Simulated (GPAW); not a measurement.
System CaGe2 (space group R-3m, No. 166); source of the atomic positions: a cell listed in the Materials Project, as set up for an electronic-structure calculation.

```cif
data_structure
_symmetry_space_group_name_H-M 'R-3m:H'
_symmetry_Int_Tables_number 166
_cell_length_a 3.9754
_cell_length_b 3.9754
_cell_length_c 15.7428
_cell_angle_alpha 90.000
_cell_angle_beta 90.000
_cell_angle_gamma 120.000
_cell_volume 215.46
loop_
_atom_site_label
_atom_site_type_symbol
_atom_site_symmetry_multiplicity
_atom_site_Wyckoff_symbol
_atom_site_fract_x
_atom_site_fract_y
_atom_site_fract_z
_atom_site_occupancy
Ge1 Ge 6 c 0.00000 0.00000 0.20148 1
Ca1 Ca 3 a 0.00000 0.00000 0.00000 1
```

Describe the stacking along c, naming the columns A, B, C as they first turn up.

Ca(A) – Ge(B) – Ge(A) – Ca(B) – Ge(C) – Ge(B) – Ca(C) – Ge(A) – Ge(C) (nine layers in 15.74 Å).

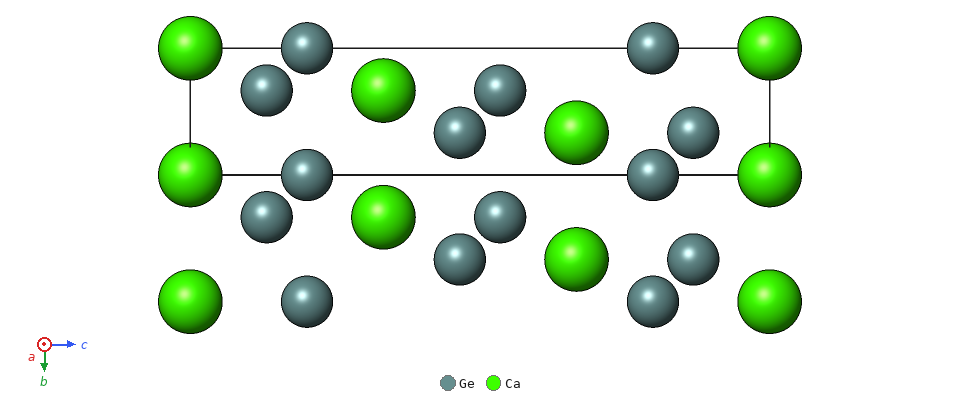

The picture looks along a close-packed row of the hexagonal mesh; c points to the right. Every atom sits on one of the three columns of the mesh; call them A, B, C in the order in which they first turn up. The sequence starts with the first layer at or above the cell's origin.

Time and hardware: the PBE single point behind this (3 atoms in its input) took 1.7 min on one thread of Arm Neoverse V2. The host was shared with other jobs.
